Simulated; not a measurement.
System: ZnPt.

```cif
data_structure
_symmetry_space_group_name_H-M 'P 1'
_symmetry_Int_Tables_number 1
_cell_length_a 4.0351
_cell_length_b 4.0655
_cell_length_c 3.5100
_cell_angle_alpha 90.000
_cell_angle_beta 90.000
_cell_angle_gamma 90.000
_cell_volume 57.58
loop_
_atom_site_label
_atom_site_type_symbol
_atom_site_fract_x
_atom_site_fract_y
_atom_site_fract_z
_atom_site_occupancy
Zn1 Zn 0.50000 0.00000 0.50000 1
Zn2 Zn 0.00000 0.50000 0.50000 1
Pt1 Pt 0.00000 0.00000 0.00000 1
Pt2 Pt 0.50000 0.50000 0.00000 1
```

Space group Cmmm; changed on purpose from its base cell (strain +0.0075 x Voigt [0, 0, 0, 0, 0, 1], atoms carried along); computed pressure about −6 GPa in this cell.

Method: DFT PBEsol, scalar-relativistic, plane waves, PAW.

Predict the valence pseudo-density and electron localisation function between the atoms.

Zn–Pt (2.67 Å): ρ at the midpoint is about 0.33 e/Å³; the ELF is about 0.30 at the midpoint (no localised pair shows between them).
Zn–Zn (2.86 Å): ρ at the midpoint is about 0.15 e/Å³; the ELF is about 0.20 at the midpoint; no shared electron pair shows on this line.
Pt–Pt (2.86 Å): the density is about 0.34 e/Å³ at the midpoint; the ELF is about 0.30 at the midpoint (no localised pair shows between them).

Does the calculation give a band gap?

It has no gap at the Fermi level at this level of theory.

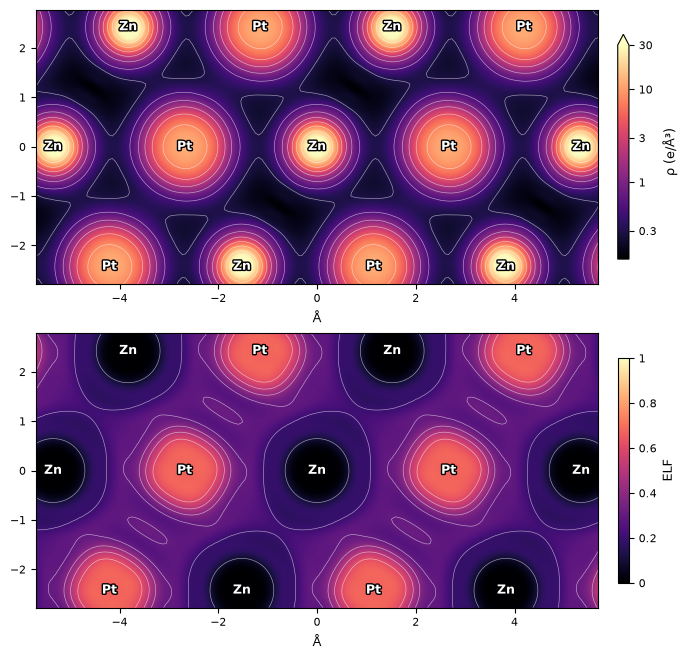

Computed valence pseudo-density and electron localisation function on the (111) plane of the conventional cell, in this order. 

Core electrons are frozen (PAW), and the valence fields are smoothed inside the atomic spheres.

Time and hardware: the PBEsol single point behind this (2 atoms in its input) took 19 s of wall time on one thread of Arm Neoverse V1, with a peak memory of 0.51 GiB. The command was `dft run input.yaml --threads 1 --pin off --max-ram 2560MiB --backend cpu --events-out ev --progress --plain --runs-dir out`. The host was shared with other jobs. The program was a development build.
